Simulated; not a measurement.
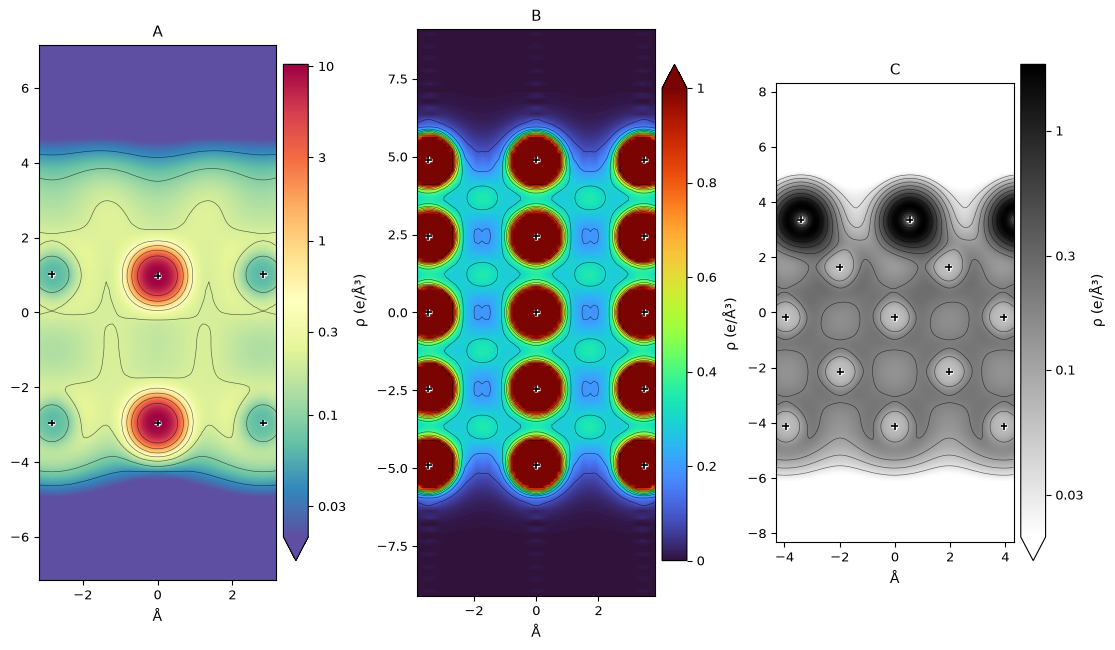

The valence charge density (pseudo) of 3 systems, each on a plane through atoms (crosses mark nuclei in the plane).

Method: DFT PBEsol, scalar-relativistic, plane waves, PAW.

System 1: Ti2Al2Cl (slab), the (010) plane of the calculation cell, a cut from vacuum to vacuum. Relaxed with some atoms held in place (force components of up to 0.3 eV/Å remain on those); computed without spin polarisation.

```cif
data_structure
_symmetry_space_group_name_H-M 'P 1'
_symmetry_Int_Tables_number 1
_cell_length_a 3.9530
_cell_length_b 4.0387
_cell_length_c 25.9794
_cell_angle_alpha 90.000
_cell_angle_beta 90.000
_cell_angle_gamma 90.000
_cell_volume 414.76
loop_
_atom_site_label
_atom_site_type_symbol
_atom_site_fract_x
_atom_site_fract_y
_atom_site_fract_z
_atom_site_occupancy
Ti1 Ti 0.50000 0.00000 0.32718 1
Al1 Al 0.00000 0.50000 0.32718 1
Ti2 Ti 0.00000 0.00000 0.40326 1
Al2 Al 0.50000 0.50000 0.40326 1
Ti3 Ti 0.49436 0.00025 0.48188 1
Al3 Al 0.99981 0.50019 0.47947 1
Ti4 Ti 0.98024 0.00047 0.56714 1
Al4 Al 0.49353 0.50038 0.54908 1
Cl1 Cl 0.13730 0.50052 0.61526 1
Cl2 Cl 0.65483 0.00055 0.64447 1
```

System 2: TiAl (slab), the (11̄0) plane of the calculation cell, a cut from vacuum to vacuum. Relaxed with some atoms held in place (force components of up to 0.5 eV/Å remain on those); computed without spin polarisation.

```cif
data_structure
_symmetry_space_group_name_H-M 'P 1'
_symmetry_Int_Tables_number 1
_cell_length_a 3.9530
_cell_length_b 4.0387
_cell_length_c 22.9294
_cell_angle_alpha 90.000
_cell_angle_beta 90.000
_cell_angle_gamma 90.000
_cell_volume 366.07
loop_
_atom_site_label
_atom_site_type_symbol
_atom_site_fract_x
_atom_site_fract_y
_atom_site_fract_z
_atom_site_occupancy
Ti1 Ti 0.50000 0.00000 0.37070 1
Al1 Al 0.00000 0.50000 0.37070 1
Ti2 Ti 0.00000 0.00000 0.45690 1
Al2 Al 0.50000 0.50000 0.45690 1
Ti3 Ti 0.50000 0.00000 0.54242 1
Al3 Al 0.00000 0.50000 0.54417 1
Ti4 Ti 0.00000 0.00000 0.62574 1
Al4 Al 0.50000 0.50000 0.62844 1
```

System 3: Ni (slab), the (100) plane of the calculation cell, a cut from vacuum to vacuum. Not relaxed (largest force component 0.7 eV/Å); spin-polarised.

Q: Which map belongs to which system?

A: Panel A is system 2, TiAl: the plane holds Ti and Al. Panel B is system 3, Ni: the plane holds Ni. Ni–Ni (2.45 Å): the density is about 0.35 e/Å³ at the midpoint. Panel C is system 1, Ti2Al2Cl: the plane holds Al and Cl. Al–Cl (2.22 Å): ρ at the midpoint is about 0.58 e/Å³.

Wall time of the runs: PBEsol single point (9 atoms), 4.5 min on 2 threads; PBEsol relaxation (2 runs, 8 to 10 atoms), 32 s to 16 min each on 1 to 2 threads. They ran on various AMD EPYC and Arm Neoverse processors. Launch command of the longest: `dft run input.yaml --threads 2 --pin off --max-ram 5120MiB --backend cpu --events-out ev --progress --plain --runs-dir out`. Each time covers all that its run computed. The hosts were shared, and the program was a development build.
